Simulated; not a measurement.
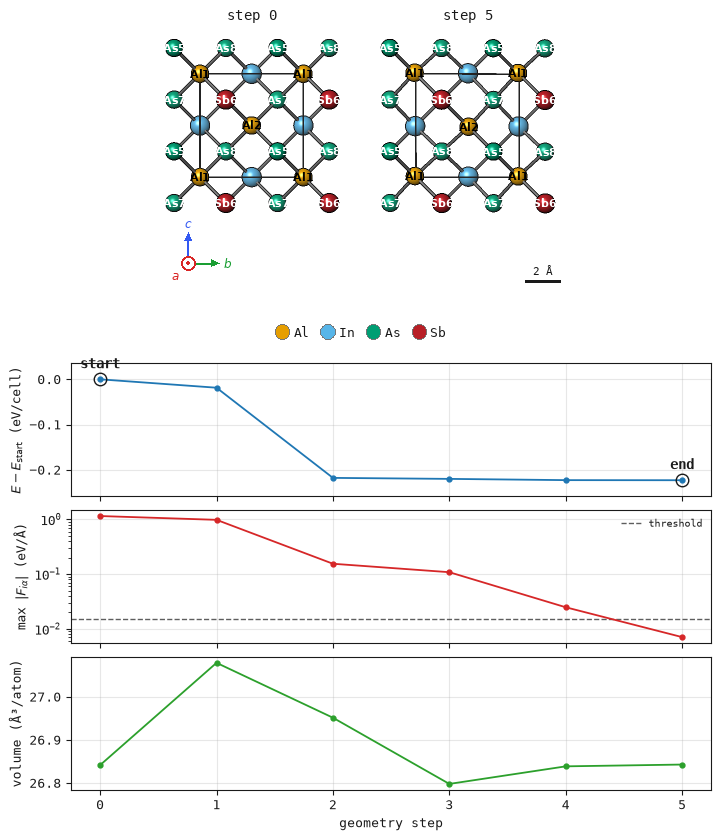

First and last geometry of a relaxation of crystalline Al₂In₂SbAs₃ (set up in Cmm2), with the history of the run. A ball-and-stick model of the cell of the calculation, seen along the a axis.

Case: 3 of 4 Sb sites taken by As, cell and atoms relaxed.

Theory: DFT PBEsol, scalar-relativistic, plane waves, PAW. Set-up: plane-wave cutoff 420 eV; k-point mesh 6 × 6 × 6; occupations gaussian; smearing width 0.01 eV; no spin polarisation; cell and atoms relaxed; force threshold 0.015 eV/Å; at most 60 steps.

Question: What do the curves and the structures tell?

Answer: The run was cut off at its time limit before it had confirmed the relaxation, so the last structure need not be the relaxed one. Over 5 geometry steps the energy falls by 0.223 eV per cell of the calculation. Largest force component: 1.2 eV/Å at the start, 0.0071 eV/Å at the end. Pressure: 0.46 GPa at the start and 0.02 GPa at the end. The largest moves relative to the cell, 0.10 Å, are those of Al atoms. Largest moves by element: Al 0.10 Å, In 0.08 Å, Sb 0.01 Å. As stays in place. The drawn cell changes at constant volume: a 5.987 → 5.991 Å (+0.1 %), b = c 5.989 → 5.987 Å (0.0 %), α 90.0° → 90.3°. Some distances before and after: Al–Sb 2.527 → 2.627 Å, In–Sb 2.663 → 2.744 Å, Al–As 2.527 → 2.487 Å, As–In 2.663 → 2.636 Å. Bond angles that change, for instance: Al–As–Al 113.9° → 109.6°, Al–As–In 109.3° → 105.6°, In–As–In 105.3° → 101.9°. The space group stays Cmm2 (No. 35). Cost: 14 min on 1 thread of AMD EPYC (Zen 3) (shared host), peak memory 0.79 GiB.

| step | E − E(0), meV/atom | largest force component, eV/Å | pressure, GPa | volume, Å³/atom |
| --- | --- | --- | --- | --- |
| 0 | 0.00 | 1.1514 | 0.46 | 26.842 |
| 1 | -2.32 | 0.9813 | -0.46 | 27.079 |
| 2 | -27.21 | 0.1549 | -0.23 | 26.952 |
| 3 | -27.48 | 0.1086 | 0.10 | 26.798 |
| 4 | -27.83 | 0.0249 | 0.03 | 26.839 |
| 5 | -27.85 | 0.0071 | 0.02 | 26.843 |
